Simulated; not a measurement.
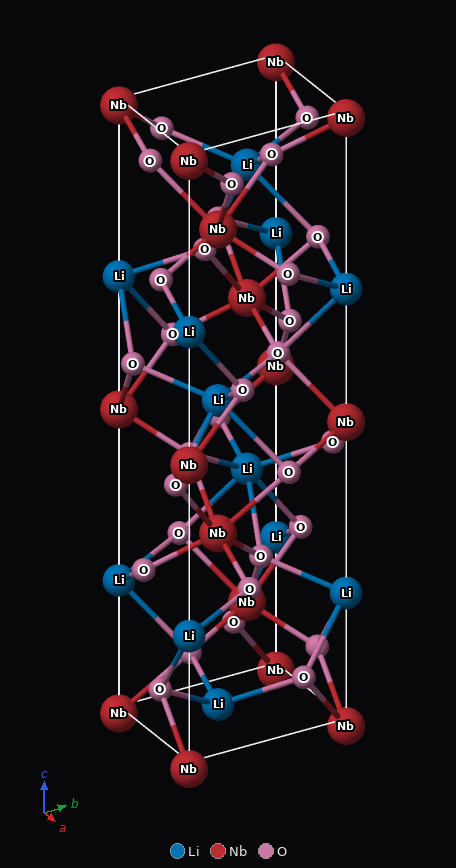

Drawn in the ball-and-stick manner and seen slightly off an axis. The conventional unit cell is outlined; an atom on or near a face, edge or corner is repeated at each equivalent position.

LiNbO3, space group R3c (No. 161), a = 5.190 Å, b = 5.190 Å, c = 14.015 Å, α = 90.00°, β = 90.00°, γ = 120.00°. Origin of the cell: a structure listed in the Materials Project. Earlier steps of the study, as a rule a relaxation of our own, may have changed the cell and positions, so they can lie some per cent off the listed ones. The program was used for an electronic-structure calculation on it.

This one geometry was computed with an electronic-structure code (DFT, plane waves, PAW) at three levels of theory: r2SCAN, PBE and PBEsol.

Which level gives the highest pressure at this volume, and what does that say about its equilibrium volume?

Answer. Highest: PBE (0.0 GPa), which points to the largest equilibrium volume. Lowest, with the smallest volume: PBEsol (-5.1 GPa). Levels within 0.5 GPa of each other can't be told apart.

How does the band gap change with the level of theory?

Answer. PBEsol: a gap of 3.50 eV, indirect; PBE: a gap of 3.54 eV, indirect; r2SCAN: a gap of 3.95 eV, indirect.

Collect the results in a table.

Answer.
| level | cutoff (eV) | k-mesh of the run's cell | gap (eV) | pressure (GPa) |
| --- | --- | --- | --- | --- |
| r2SCAN | 500 | 6×6×4 | 3.95 | -4.2 |
| PBE | 420 | 6×6×4 | 3.54 | 0.0 |
| PBEsol | 420 | 6×6×4 | 3.50 | -5.1 |

Gaps are taken on the k-mesh, the band path or extra points of each run.

Wall-clock times with 20 atoms in the input: PBEsol single point, 4.8 min; PBE single point, 5 min; r2SCAN single point, 7.3 min. They ran on 4 threads of Intel Xeon at 2.7 GHz. Launch command: `dft run input.yaml --threads 4 --pin off --max-ram 10240MiB --backend cpu --events-out ev --progress --plain --runs-dir out`. The times give a sense of scale, and aren't a controlled comparison. The hosts were shared, so the times are rough. The program was a development build.
